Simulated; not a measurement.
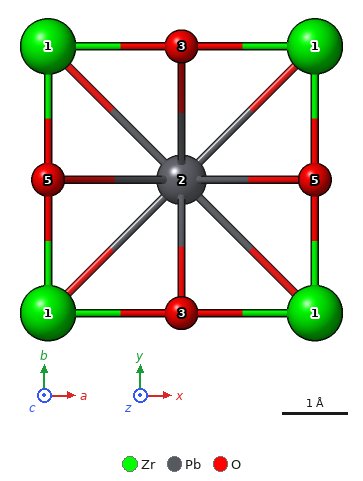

Energy scan for crystalline ZrPbO₃ (Pm-3m), in which the cell is strained along x and oppositely along y, with the atoms kept at their fractional coordinates. x, y and z are the Cartesian axes of the input. The picture shows the reference cell. Style: ball-and-stick. Shown: the cell of the calculation, along the c axis.

Theory: DFT PBEsol, scalar-relativistic, plane waves, PAW. Settings: plane-wave cutoff 420 eV; k-point mesh 8 × 8 × 8; occupations gaussian; smearing width 0.05 eV; no spin polarisation. Energies (free energies at the smearing named) are counted from the relaxed crystal.

```
Zr Pb O
1.0
     4.14129    0.00000    0.00000
     0.00000    4.14129    0.00000
     0.00000    0.00000    4.14129
Zr Pb O
1 1 3
Cartesian
  4.1413 0.0000 4.1413
  2.0706 2.0706 2.0706
  2.0706 0.0000 0.0000
  0.0000 0.0000 2.0706
  4.1413 2.0706 4.1413
```

What energies does the calculation give (the strain: −0.0600, −0.0450, −0.0300, −0.0150, 0.0000, 0.0075, 0.0150, 0.0225, 0.0300, 0.0375, 0.0450, 0.0525, 0.0600)?

Answer.
```tsv
strain	energy change (meV/atom)
−0.0600	78.1
−0.0450	43.0
−0.0300	18.8
−0.0150	4.6
0.0000	0.0
0.0075	1.2
0.0150	4.6
0.0225	10.5
0.0300	18.8
0.0375	29.6
0.0450	43.0
0.0525	59.1
0.0600	78.1
```

Points that are alike by symmetry were computed once.

The lowest computed point lies at the strain 0.00 (0.0 meV/atom). The curvature at zero strain, (1/V) d²E/dε², is about 460 GPa; it is C₁₁ + C₂₂ − 2C₁₂ with clamped ions. The distortion takes the space group from Pm-3m to Pmmm. At the strain −0.06 the cell of the drawing goes a 4.141 → 3.893 Å, b 4.141 → 4.390 Å.

As a plot (hollow markers are points alike by symmetry):

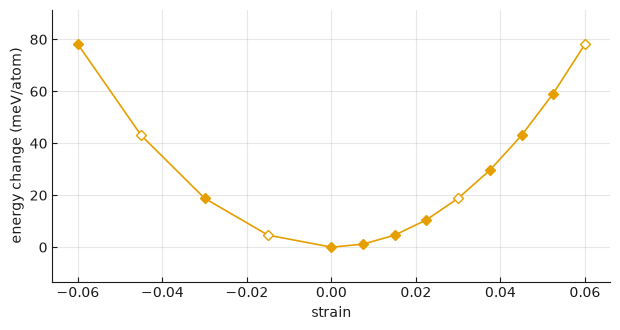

Timing: 9 of the runs behind this (PBEsol single point; inputs of 5 atoms) took 6.5 to 36 s of wall time each (median 24 s), on 1 to 2 threads of Intel Xeon at 2.5 GHz (Skylake/Cascade Lake). Launch command of the longest: `dft run input.yaml --threads 1 --pin off --max-ram 2560MiB --backend cpu --events-out ev --progress --plain --runs-dir out`. The hosts were shared with other jobs. The program was a development build.
